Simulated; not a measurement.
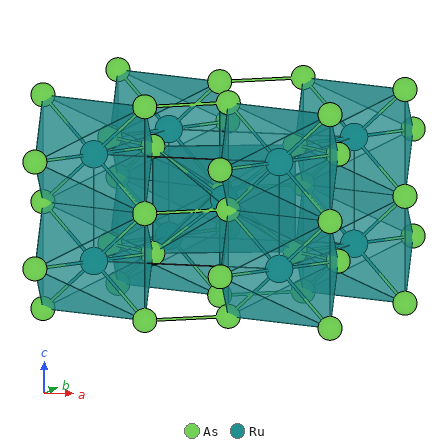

System: As₂Ru, space group Pnnm (No. 58). The picture shows the cell.

Structure:
```xyz
6
Lattice="5.3922 0.0000 0.0000 0.0000 6.1274 0.0000 0.0000 0.0000 2.9501" Properties=species:S:1:pos:R:3 pbc="T T T"
As    0.9208    2.2367    0.0000
As    4.4714    3.8907    0.0000
As    3.6169    0.8270    1.4750
As    1.7753    5.3004    1.4750
Ru    0.0000    0.0000    0.0000
Ru    2.6961    3.0637    1.4750
```

Method: energy, stress and cell of a relaxed crystal along a series of strains, atoms and what the cell freedom names relaxed within the symmetry; plane waves with PAW datasets, Γ-centred k mesh; energies extrapolated to zero smearing. Level: LDA, no spin polarisation.

```
       setting                              value
   wave cutoff                             420 eV
        k mesh                             8×6×12
   occupations                           Gaussian
smearing width                            0.02 eV
   strain kind                   uniaxial along a
  cell freedom  lengths b and c free, angles held
```

Predict the energy change against strain. The strain takes the values −4.5, −3.0, −1.5, 0.0, 1.5, 3.0 %.

The energy rises on both sides of the starting structure, which is therefore the lowest of these points. The energy change is 27.95 meV/atom at strain −4.5 % and 11.93 meV/atom at 3.0 %; the lowest computed point is at strain 0.0 % (0.00 meV/atom).

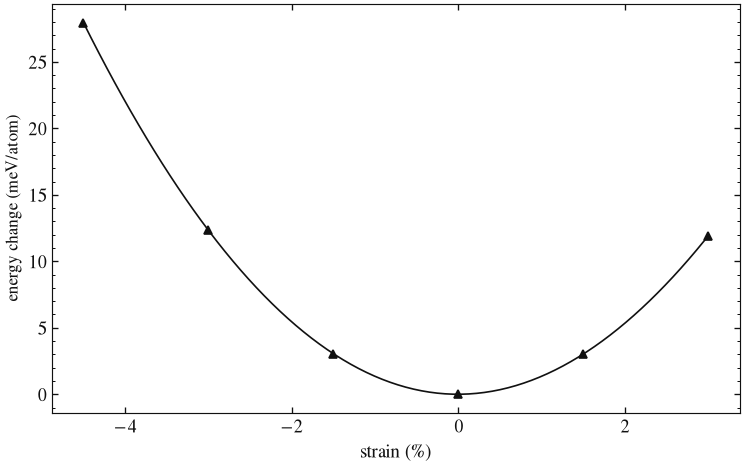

Limits of the calculation: a crossing between the sampled k points may be missed.

Wall-clock times with 6 atoms in the input: LDA single point, 47 s on one thread of Arm Neoverse V1; LDA cell relaxation (5 runs), 2.9 to 3.7 min each on one thread of Arm Neoverse V2. Launch command: `dft run input.yaml --threads 1 --pin off --max-ram 2560MiB --backend cpu --events-out ev --progress --plain --runs-dir out`. This isn't a like-for-like benchmark. The hosts were shared, and the program was a development build.
